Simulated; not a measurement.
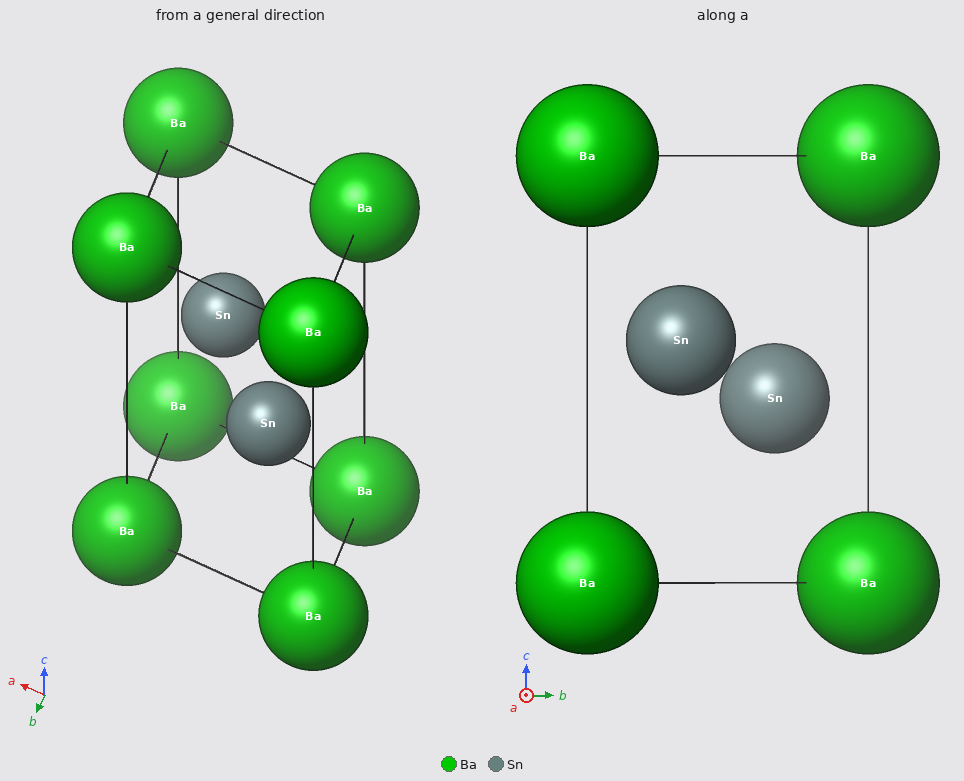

A spheres-only picture of a crystal structure, seen from a general direction and along the a axis. The conventional unit cell is drawn as a box.

Question: Work out the formula from the picture.

Answer: BaSn₂. The cell holds 1 Ba, 2 Sn, counting shared atoms by their share.

Question: What are the crystal system and the lattice centring?

Answer: Primitive hexagonal lattice; the crystal system is trigonal.

Question: Identify the space group.

Answer: P-3m1 (No. 164), with Ba on 1a and Sn on 2d.

The structure comes from a structure as deposited in the Crystallography Open Database, with elements exchanged, so it need not be a known form of the compound. The cell was then strained or its atoms displaced on purpose. An electronic-structure calculation with the program was run on it.

At this level of theory the cell isn't at rest (compressed, at 4 GPa and force components up to 1.6 eV/Å), so its distances can differ from those at equilibrium, the more so the softer the solid.

Time and hardware: the PBE single point behind this (3 atoms in its input) took 26 s of wall time on one thread (processor not recorded). The program was a development build.
